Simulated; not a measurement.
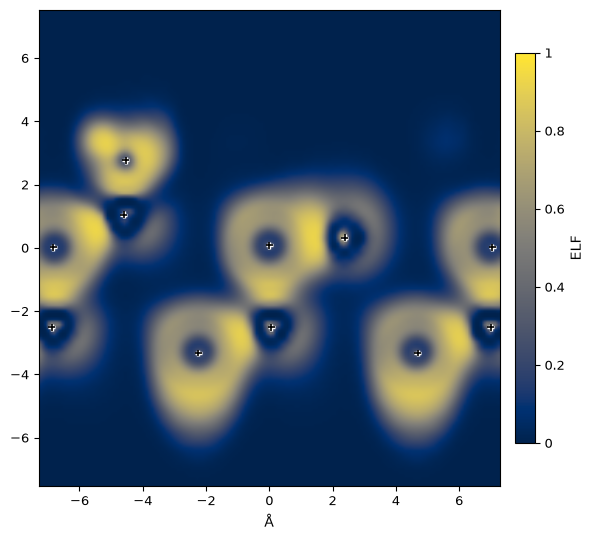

The electron localisation function on a plane through atoms (crosses mark nuclei in the plane).

Computed with DFT PBE+D3(BJ), scalar-relativistic, plane waves, PAW.

Candidates:
A. Al$_{4}$As$_{4}$HO (slab), a = 8.01 Å, b = 8.01 Å, c = 23.77 Å, α = 90.00°, β = 90.00°, γ = 120.00°. Relaxed with some atoms or directions held in place (force components of up to 0.3 eV/Å remain).
B. AlAs (slab), a = 8.01 Å, b = 8.01 Å, c = 20.09 Å, α = 90.00°, β = 90.00°, γ = 120.00°. Relaxed with some atoms or directions held in place (force components of up to 0.7 eV/Å remain).

Which system is this?

Answer. Candidate A: Al$_{4}$As$_{4}$HO on the (110) plane of the calculation cell, a cut from vacuum to vacuum, which holds As, Al and O. Al–O (1.73 Å): the ELF peaks at about 0.85 in the valence shell of O, 0.6 Å from its nucleus, and is about 0.80 at the midpoint. Al–As (2.40 Å): the ELF peaks at about 0.90 between the atoms.

Of two timed runs behind this (PBE+D3(BJ) relaxation; inputs of 16 to 20 atoms), the shorter took 18 s of wall time and the longer 5.7 min, on 4 threads of Arm Neoverse V1 or Arm Neoverse V2. The hosts were shared, so the times are rough. The program was a development build.
